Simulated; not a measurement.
System: Y₂SeO₂, space group P-3m1 (No. 164).

Starting cell:
```xyz
5
Lattice="3.8306 0.0000 0.0000 -1.9153 3.3174 0.0000 0.0000 0.0000 6.7995" Properties=species:S:1:pos:R:3 pbc="T T T"
Y     0.0000    2.2116    1.9787
Y     1.9153    1.1058    4.8208
Se    0.0000    0.0000    0.0000
O     0.0000    2.2116    4.2541
O     1.9153    1.1058    2.5454
```

Computed with an electronic-structure code: volume and cell lengths of one structure relaxed by several density functionals; plane waves with PAW datasets, Γ-centred k mesh. All runs: no spin polarisation.

| setting | value |
| --- | --- |
| occupations | Gaussian |
| smearing width | 0.02 eV |

The space group named is that of the starting cell.

Describe the result: the volume by functional. The cases: PBE; PBE+D3(BJ); LDA.

LDA gives 16.42 Å³/atom, PBE+D3(BJ) 17.07 Å³/atom and PBE 17.50 Å³/atom.

| functional | volume (Å³/atom) | gap on the k mesh (eV) |
| --- | --- | --- |
| PBE | 17.50 | 2.153 |
| PBE+D3(BJ) | 17.07 | 2.189 |
| LDA | 16.42 | 1.952 |

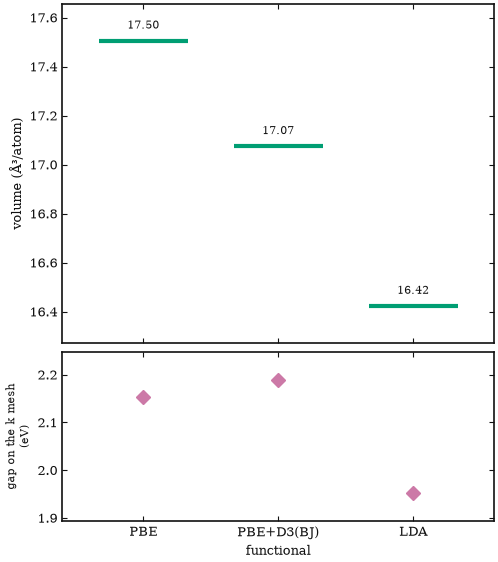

Note: odd k mesh can miss points on the zone edge.

Wall-clock times with 5 atoms in the input, where recorded: PBE+D3(BJ) cell relaxation, 42 s; PBE cell relaxation, 44 s; LDA cell relaxation, 45 s. They ran on one thread (processor not recorded). The times give a sense of scale, and aren't a controlled comparison. The program was a development build.
